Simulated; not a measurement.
# Band-structure calculation of V4GaSe8 (part 1 of 2)

The run: band-structure calculation of V4GaSe8 (F-43m, 13 atoms in the cell). Method and program: DFT PBE, scalar-relativistic, plane waves, PAW, spin-polarised.

The structure derives from an entry of the Crystallography Open Database. Figures and captions count atoms from 1; the log counts them from 0 in places.

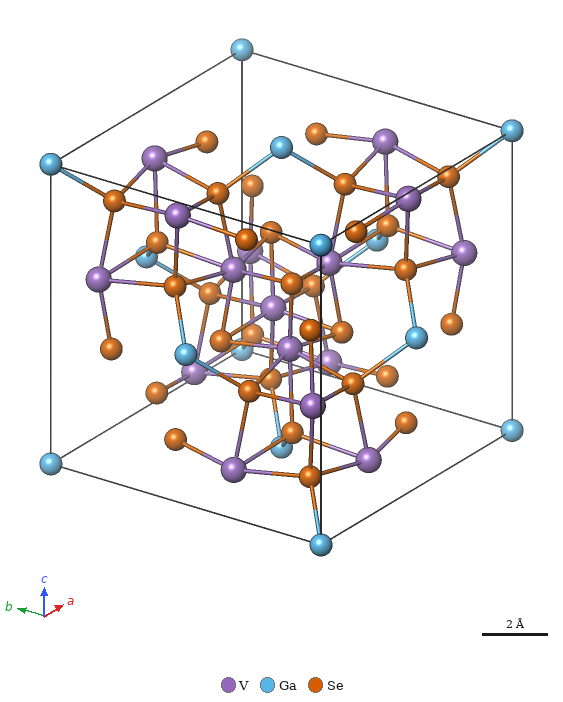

**Figure 1.** The input geometry (ball-and-stick view of the cell 4 times as large as that of the calculation, set on its symmetry axes, seen at an oblique angle). Near neighbours in the crystal (not all of them lie inside the picture): V has 6 Se at 2.44 to 2.69 Å; Ga has 4 Se at 2.44 Å; Se has 3 V at 2.44 Å; Se has 1 Ga at 2.44 Å and 3 V at 2.69 Å.

**Input**
```yaml
crystal:
  lattice:
    - [0.0, 5.1183037523, 5.1183037523]
    - [5.1183037523, 0.0, 5.1183037523]
    - [5.1183037523, 5.1183037523, 0.0]
  atoms:
    - { symbol: V, position: [0.6037548498, 0.6037548498, 0.6037548498], spin: 1.28 }
    - { symbol: V, position: [0.1887354505, 0.6037548498, 0.6037548498], spin: 1.28 }
    - { symbol: V, position: [0.6037548498, 0.6037548498, 0.1887354505], spin: 1.28 }
    - { symbol: V, position: [0.6037548498, 0.1887354505, 0.6037548498], spin: 1.28 }
    - { symbol: Ga, position: [0.0, 0.0, 0.0] }
    - { symbol: Se, position: [0.3689074864, 0.3689074864, 0.3689074864] }
    - { symbol: Se, position: [0.8932775407, 0.3689074864, 0.3689074864] }
    - { symbol: Se, position: [0.3689074864, 0.3689074864, 0.8932775407] }
    - { symbol: Se, position: [0.3689074864, 0.8932775407, 0.3689074864] }
    - { symbol: Se, position: [0.8622277507, 0.8622277507, 0.8622277507] }
    - { symbol: Se, position: [0.413316748, 0.8622277507, 0.8622277507] }
    - { symbol: Se, position: [0.8622277507, 0.8622277507, 0.413316748] }
    - { symbol: Se, position: [0.8622277507, 0.413316748, 0.8622277507] }
basis:
  ecutwfc: 420
  ecutrho_ratio: 4
kpoints:
  mp_grid: { grid: [6, 6, 6] }
  band_path:
    path:
      - [[0.0, 0.0, 0.0], [-0.5, -0.5, 0.0], [-0.375, -0.375, 0.25]]
      - [[-0.375, 0.0, 0.375], [0.0, 0.0, 0.0], [0.0, 0.0, 0.5], [-0.5, -0.25, 0.25], [-0.5, -0.5, 0.0]]
    npoints: 10
hamiltonian:
  xc: pbe
scf:
  occupations: { method: gaussian, width: 0.05 }
  lower_state_search: "off"
  n_extra_bands: 50
output:
  forces: true
  stress: true
  eigenvalues: true
  populations: true
  dos: { projected: true, de: 0.02, nscf_kmesh: { grid: [9, 9, 9] } }
  bader: false
magnetization:
  spin_polarized: true
checkpoint:
  read: start.run
  write: ck
  compress: false
  write_wavefunctions: false
  write_every: 100000
```

Run on 4 threads of Arm Neoverse V1, 24 GiB of memory available, shared host.

Run as:
```bash
dft run input.yaml --threads 4 --pin off --max-ram 10240MiB --backend cpu --events-out ev --progress --plain --runs-dir out
```

**What the program printed**
```
Warning: checkpoint.read: spin seed differs: saved 31fdc4ffe4a8…, current b98f69a8b55c…; the loaded state replaces the seed-built initial guess (but the starting_ns of a DFT+U solve that opens without the state's occupation matrices), so the run may converge into the producing seed's basin, or, where the symmetry group that follows from this deck's starting moments and starting_ns does not hold the saved magnetisation, lose that magnetisation at its first build. Where atoms have moved since the state was saved, this difference can also decide whether moments are moved with them. A self-consistent run of this deck without the state starts from its starting moments and, under a DFT+U term, its starting_ns
scf.n_extra_bands = 50 over 97 filled bands (N_el = 193.0): the run solves 147 bands
Engine: dft, aarch64-unknown-linux-gnu
Pseudopotentials: kind: paw
Pseudopotential: V, paw, valence charge 13, recommended cutoff 420 eV (normal), V.paw
Pseudopotential: Ga, paw, valence charge 13, recommended cutoff 420 eV (normal), Ga.paw
Pseudopotential: Se, paw, valence charge 16, recommended cutoff 420 eV (normal), Se.paw
Functional definition: PBE
  parameter kappa = 0.804
  parameter beta = 0.06672455060314922
  exchange = pbe_x(kappa = kappa, mu = beta*pi^2/3)
  correlation = pbe_c(beta = beta)
Crystal: 13 atoms, lattice volume = 268.169 Å³
Basis set: ecut = 420 eV, 5209 PW (Γ), exchange–correlation on 100×100×100 points (8 copies of the dense FFT grid, shifted against one another)
Bands: 147, of which v1, the nominal top of the filled ones, is band 97 counted from 1 (96 counted from 0)
Symmetry: 24 space group operations
Space group: F-43m (ITA 216), of the structure as read, at distance tolerance 6.4e-5 Å
Magnetic group: BNS 216.74 (UNI 1576), of the structure as read, at distance tolerance 6.4e-5 Å
k-points: 16 of 216 (time reversal used)
Non-local potential: V, projectors of the file, l = 0: 3, l = 1: 2, l = 2: 3, l = 3: 1
Non-local potential: Ga, projectors of the file, l = 0: 2, l = 1: 2, l = 2: 3, l = 3: 1
Non-local potential: Se, projectors of the file, l = 0: 2, l = 1: 2, l = 2: 3, l = 3: 1
PAW form: soft (Blöchl's): semilocal exchange-correlation on the pseudo side does not see the compensation charge
PAW one-centre angular grid: V, 590 points (default); XC on 64 Gauss nodes
PAW one-centre angular grid: Ga, 590 points (default); XC on 64 Gauss nodes
PAW one-centre angular grid: Se, 590 points (default); XC on 64 Gauss nodes
Initial density: read from a saved state, or passed on in memory by an earlier SCF of this step, an earlier step, the calling program or the single point that the run made first
Stability of the state it starts from, as read at its close in the collinear treatment: not read negative (Ritz values of 1 − χ₀K, real part plus size of imaginary part, from 1.0 to 1.0, by its mixing steps under the symmetry group of the SCF that read it); its run was given moments
Starting moments: Σ|m| = 5.12 μB on 4 of 13 sites; this step starts from the density that it was given
Initial wavefunctions: pseudopotential atomic-orbital guess
Functional: x = pbe(κ = 0.804, μ = 0.2195149727645171), c = pbe(β = 0.06672455060314922)
iter 1 solved again at ethr=1.42e-7 eV; its pass at ethr=3.10e-3 eV (dr2=2.75e-4 eV) is discarded
SCF iter   1: F=—  HF=-59194.882915 eV  |F-HF|=—  |Δ(HF+E_count)|=         —  Δρ=2.39e-7 (↑1.92e-7 ↓2.39e-7)  dr2=4.89e-10  dr2_m=4.69e-12  M=5.000 μB ∫|m|=6.511 μB  β_m=0.30  ethr=1.42e-7  ⟨swp⟩=4.0  Hψ=29596  notcnv=0
eigensolver tolerance schedule: the retry pair's looser diagonalisation over-reported the residual by 562195.97 of it (diagonalisation noise at an unbounded share of the residual, at the tolerance the schedule requests for it); recorded, not acted on — ethr = c·dr2/N_el stays at c = 1.0e-1
preconditioner: auto → Resta (q_TF=auto, 2.583 Å⁻¹)  ε∞=3.5  [insulator: Δε(μ)=0.067 eV  Ē_g=12.907 eV  σ=0.050 eV  W_gap=0.65  n_scr=64 (ndim 8)  ℏωp=20.4 eV  f_vac=0.041  D(μ)=1.79/eV (n_scr^D=8)  ε∞_Penn≈3.5]
spin=Collinear: Resta preconditioning applied to the charge; magnetization (m = ρ↑ − ρ↓) channel mixes plain (no charge-response kernel on spin).
SCF iter   2: F=—  HF=-59194.882806 eV  |F-HF|=—  |Δ(HF+E_count)|=   1.09e-4  Δρ=8.44e-8 (↑7.61e-8 ↓8.44e-8)  dr2=7.19e-11  dr2_m=3.40e-13  M=5.000 μB ∫|m|=6.511 μB  β_m=0.25  ethr=1.00e-12  ⟨swp⟩=8.5  Hψ=19805  notcnv=0
SCF iter   3: F=-59194.882806 eV  HF=-59194.882806 eV  |F-HF|=5.09e-11  |Δ(HF+E_count)|=  5.09e-11  Δρ=5.84e-8 (↑5.18e-8 ↓5.84e-8)  dr2=3.10e-11  dr2_m=2.30e-13  M=5.000 μB ∫|m|=6.511 μB  ethr=1.00e-12  ⟨swp⟩=1.0  Hψ=9538  notcnv=0
SCF 1 converged in 3 iterations: F = -59194.882806 eV  dr2 = 3.10e-11
  greatest PAW one-centre occupation: 1.000 electrons in one spin orbital (limit 2), on the Se atom at site 7 (counted from 0), in its partial waves of l = 2
NSCF: frozen V_eff on 62 k-points
NSCF: frozen V_eff on 35 k-points
SCF converged after 3 iterations
Magnetization: 5.0000 μB (99.0000 up, 94.0000 down)
Absolute magnetization: 6.4762 μB (∫|ρ↑−ρ↓|, with the PAW one-centre terms)
Spin contamination: 0.1700 ħ² per cell (⟨S²⟩ above its minimum at these occupations)
Per-site moments (μB) at R_I (Å): [(1.1675778505644738, 1.0050142461172715), (1.1675778505644743, 1.0050142461172715), (1.1675778505644743, 1.0050142461172715), (1.1675778505644716, 1.0050142461172715), (0.0012170631568035448, 1.0076329970019768), (-0.07031712476590182, 1.0050142461172715), (-0.07031712476590152, 1.0050142461172715), (-0.07031712476590152, 1.0050142461172715), (-0.07031712476590155, 1.0050142461172715), (-0.051861526967774574, 1.0076329970019768), (-0.05186152696777483, 1.0076329970019773), (-0.051861526967774796, 1.0076329970019773), (-0.0518615269677746, 1.0076329970019773)]
Free energy (F): -59194.882806 eV
Harris-Foulkes:  -59194.882806 eV  (|F-HF|=5.09e-11)
Internal energy: -59194.880572 eV  (E = F + TS)
E sigma→0 (E₀):  -59194.881689 eV
Entropy (-TS):   -0.002234 eV (-0.172 meV/atom)
Fermi energy:    10.246780 eV
--- Per-component energies (eV) ---
  E_band       = -3791.366228
  E_kinetic    = 2405.517152
  E_local      = -26009.322381  (includes V_loc(G=0)·N_el)
  E_nonlocal   = -4519.105531
  E_hartree    = 12645.094227
  E_xc         = -1424.254251
  E_vxc        = -1504.563284  (∫ρ·V_xc dr)
  E_paw        = -21732.882982  (= ΣΔE_a)
  E_vpaw       = 545.922598  (= ΣTr[D̂ρ^β])
  E_aug_tail   = -0.003386  (compensation charges beyond the density's cutoff)
  E_ewald      = -20559.923420
  E_smearing   = -0.002234  (= −TS)
  E_closure    = 0.000000  (closes the sum)
  Σ components = -59194.882806   (vs F -59194.882806, Δ=0.00e0)
--- Forces (eV/Å), atoms counted from 1 ---
  atom   1  V     -0.00009366    -0.00009366    -0.00009366
  atom   2  V     -0.00009366     0.00009366     0.00009366
  atom   3  V      0.00009366     0.00009366    -0.00009366
  atom   4  V      0.00009366    -0.00009366     0.00009366
  atom   5  Ga    -0.00000000     0.00000000     0.00000000
  atom   6  Se     0.00012828     0.00012828     0.00012828
  atom   7  Se     0.00012828    -0.00012828    -0.00012828
  atom   8  Se    -0.00012828    -0.00012828     0.00012828
  atom   9  Se    -0.00012828     0.00012828    -0.00012828
  atom  10  Se    -0.00005374    -0.00005374    -0.00005374
  atom  11  Se    -0.00005374     0.00005374     0.00005374
  atom  12  Se     0.00005374     0.00005374    -0.00005374
  atom  13  Se     0.00005374    -0.00005374     0.00005374
  max |Σ_I F_I| component: 1.15e-17 eV/Å
--- Stress (GPa, compression-positive) ---
        0.000944       0.000000       0.000000
        0.000000       0.000944       0.000000
       -0.000000       0.000000       0.000944
  P = ⅓ Tr σ = 0.0009 GPa (0.009 kbar)
--- Band table (eV; the first three rows and the last of 32) ---
  k-point 0 ↑: bands = ["-54.8407", "-54.8253", "-54.8253", "-54.8253", "-37.4599", "-37.4578", "-37.4578", "-37.4578", "-37.4368", "-37.4368", "-37.4366", "-37.4366", "-37.4366", "-37.4344", "-37.4344", "-37.4344", "-37.3748", "-37.3748", "-37.3748", "-37.3747", "-37.3747", "-37.3743", "-37.3743", "-37.3743", "-37.3666", "-37.3666", "-37.3666", "-37.3665", "-37.3665", "-37.3663", "-37.3663", "-37.3663", "-37.3550", "-37.3550", "-37.3538", "-37.3538", "-37.3538", "-37.3529", "-37.3529", "-37.3529", "-37.3444", "-37.3431", "-37.3431", "-37.3431", "-28.7530", "-28.7530", "-28.7530", "-28.7417", "-28.7417", "-28.6971", "-28.6971", "-28.6971", "-28.6686", "-28.5429", "-28.5429", "-28.5429", "-4.9325", "-4.9325", "-4.9325", "-4.8034", "-4.8034", "-4.2011", "-2.8098", "-2.5341", "-2.5341", "-2.5341", "-2.2733", "-2.2733", "-2.2733", "2.6116", "4.4338", "4.4338", "4.4338", "4.8078", "5.5495", "5.5495", "7.3888", "7.3888", "7.3888", "7.4917", "7.4917", "7.4917", "7.5933", "7.5933", "7.7092", "7.7092", "7.7092", "8.3233", "8.3233", "8.3233", "8.4477", "9.0302", "9.0302", "9.4728", "9.4728", "9.4728", "9.7746", "9.7746", "9.7746", "10.8876", "10.8876", "10.8876", "11.1438", "11.4147", "11.4147", "11.4147", "12.3568", "12.3568", "12.7972", "12.7972", "12.7972", "12.8321", "12.8321", "12.8321", "13.5115", "13.5115", "13.5115", "14.8961", "15.6086", "15.6086", "15.6086", "16.3193", "16.6896", "16.6896", "17.3418", "17.3418", "17.3418", "18.3869", "18.3869", "18.8163", "18.8163", "18.8163", "19.9546", "19.9546", "19.9546", "20.8092", "21.6331", "21.6331", "21.6331", "21.9115", "22.9918", "22.9918", "24.0881", "24.1464", "24.1464", "24.1464", "24.3821"]
```

The run behind this (13 atoms in its input, 3 SCF iterations) took 4.4 min of wall time on 4 threads of Arm Neoverse V1. The machine was shared with other jobs. The program was a development build.
